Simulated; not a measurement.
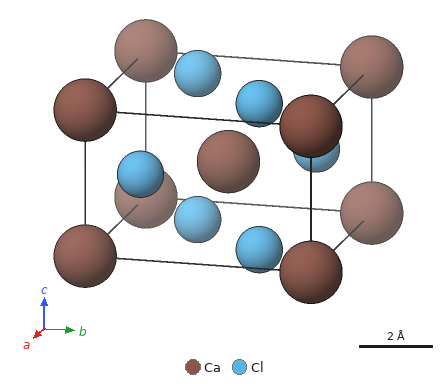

Crystal structure, spheres-only style, seen slightly off an axis. One conventional unit cell is framed, with atoms on its boundary repeated.

CaCl2, space group Pnnm (No. 58), a = 6.43 Å, b = 6.48 Å, c = 4.19 Å, α = 90.00°, β = 90.00°, γ = 90.00°.

Method used: unnamed code, DFT PBE, scalar-relativistic, plane waves, PAW. It ran with 420 eV cutoff, a 4×4×6 sampling of the Brillouin zone, Gaussian smearing of 0.02 eV, no spin polarisation.

Question: What does the calculation say: metal or gapped?

Answer: An insulator at this level, with a gap of 5.33 eV on the k-mesh (the true edges may lie between mesh points, so the gap can be somewhat smaller).

The structure comes from a structure listed in the Materials Project. Atoms and cell were optimised with the program, DFT PBE, scalar-relativistic, plane waves, PAW.

Time and hardware: the PBE cell relaxation behind this (6 atoms in its input) took 65 s on 8 threads of Intel Xeon at 2.5 GHz (Skylake/Cascade Lake), with a peak memory of 0.7 GiB. The host was shared with other jobs. The program was a development build.
